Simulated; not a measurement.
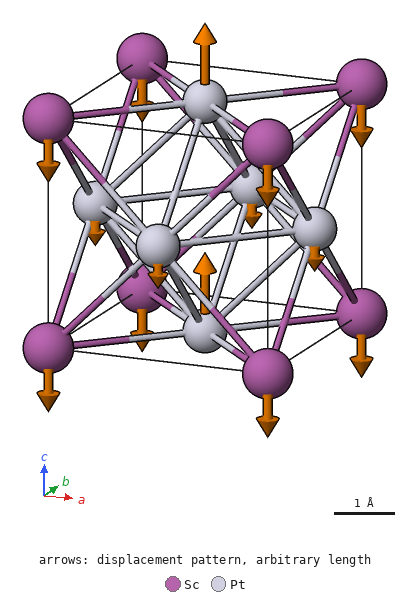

Normal modes of a crystal of ScPt3 at 1.02 times its rest volume, at the zone centre. The optical levels lie at 120 (×3), 153 (×3), 222 (×3) cm⁻¹. One mode is drawn. The orange arrows are the displacements of the atoms (eigenvector over the root of the mass), of arbitrary overall length and sign. Style: ball-and-stick. Shown: the cell of the calculation, slightly off an axis.

All numbers below come from an electronic-structure code, DFT PBEsol, scalar-relativistic, plane waves, PAW. Set-up: plane-wave cutoff 420 eV; k-point mesh 10 × 10 × 10; occupations fermi dirac; smearing width 0.15 eV; no spin polarisation.

The frequencies depend somewhat on the k-mesh and the smearing.

> Which of these frequencies is the drawn mode's?

The level at 153 cm⁻¹. This is the T₁u mode (triply degenerate; one member of the set is drawn), optical level 2 of 3, counted from below, infrared-active by symmetry. All motion is along c; the kinetic energy is shared as Pt 92 %, Sc 8 %. The crystal is a metal, so free carriers screen the infrared response.

Cost: the PBEsol phonon run behind this took 4.6 min of wall time on one thread of Arm Neoverse V1, with a peak memory of 1.7 GiB. Command: `dft run input.yaml --threads 1 --pin off --max-ram 3072MiB --backend cpu --events-out ev --progress --plain --runs-dir out`. The host was shared, so the time is rough. The program was a development build.
